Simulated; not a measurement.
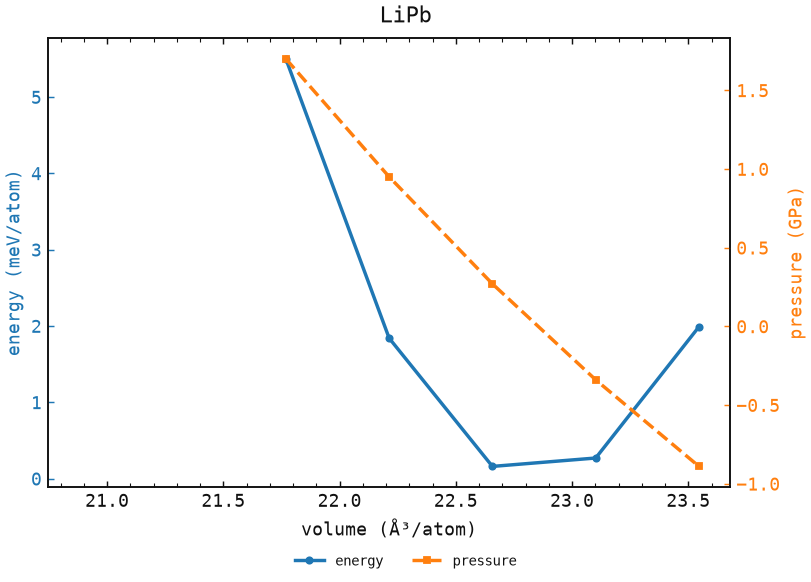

Plotted: energy and pressure against volume for LiPb, space group R-3m (No. 166).

The given structure:
```xyz
2
Lattice="2.4935 1.4396 2.0627 -2.4935 1.4396 2.0627 0.0000 -2.8792 2.0627" Properties=species:S:1:pos:R:3 pbc="T T T"
Pb    0.0000    0.0000    0.0000
Li    0.0000    0.0000    3.0940
```

Method: plane-wave DFT, no spin polarisation; energies at scaled volumes of the given cell, shape and fractions fixed, counted from the fit's minimum, third-order Birch-Murnaghan fit. Level: PBE.

- k mesh: 8×8×8
- occupations: Fermi–Dirac
- smearing width: 0.05 eV
- potentials: built-in PAW
- wave cutoff: 420 eV
- density cutoff: 1680 eV

The points at volume 20.88 Å³/atom and 21.32 Å³/atom are left out of the plot. What values does the calculation give there?

```csv
volume (Å³/atom),energy (meV/atom),pressure (GPa)
20.88,19.64,3.45
21.32,11.36,2.53
```

Limits of the calculation: spin-orbit coupling left out, heavy elements; the atomic fractions, and in a volume scan the shape, are frozen while scaling, which makes layered, chain and framework solids too stiff.

Run time: the PBE equation of state behind this (2 atoms in its input) took 9.9 s of wall time on 2 threads of Arm Neoverse V1. The host was shared with other jobs. The program was a development build.
